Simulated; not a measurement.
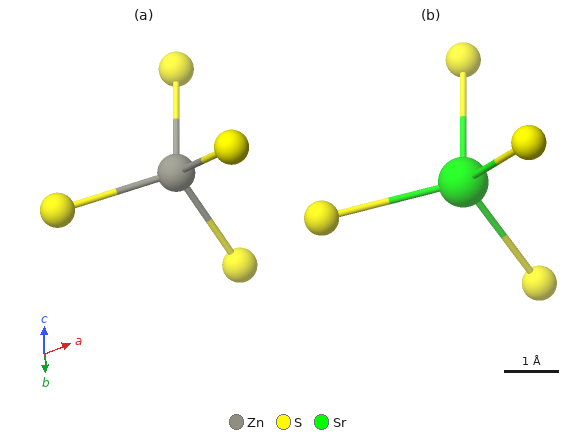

Left: perfect ZnS. Right: the same region with one point defect, after relaxing the atoms in a supercell of 48 sites. The picture is a ball-and-stick view of the atoms within 3.3 Å of one point, seen from a free direction.

Theory: DFT PBE, scalar-relativistic, plane waves, PAW. Set-up: plane-wave cutoff 420 eV; k-point mesh 2 × 2 × 2; occupations gaussian; smearing width 0.01 eV; mesh shifted by (0.5, 0.5, 0.5); no spin polarisation. The cell is small and the k-mesh coarse, so the numbers are rough. The axes drawn are those of the host's conventional cell.

### What kind of defect was made?

A zinc atom is replaced by strontium.

The charge state of the cell is 0.

### What does the relaxation do around it?

In the host the Zn atom has 4 S at 2.36 Å; the Sr atom ends with 4 S at 2.75 to 2.78 Å. Of the host's atoms, a sulfur atom moves furthest from its site, by 0.45 Å. The Sr atom itself moves about 0.20 Å from where it was put, the exact value depending on how a shift of the host is counted. Relaxing the atoms from the host's sites lowers the energy by 3.41 eV. At a tolerance of 0.02 Å the relaxed supercell has space group R3.

Wall times with 48 atoms in the input, where recorded: PBE single point, 40 s; PBE relaxation, 4 min. They ran on 4 threads of Arm Neoverse V1. Launch command: `dft run input.yaml --threads 4 --pin off --max-ram 6144MiB --backend cpu --events-out ev --progress --plain --runs-dir out`. This isn't a like-for-like benchmark. The machines were shared with other jobs. The program was a development build.
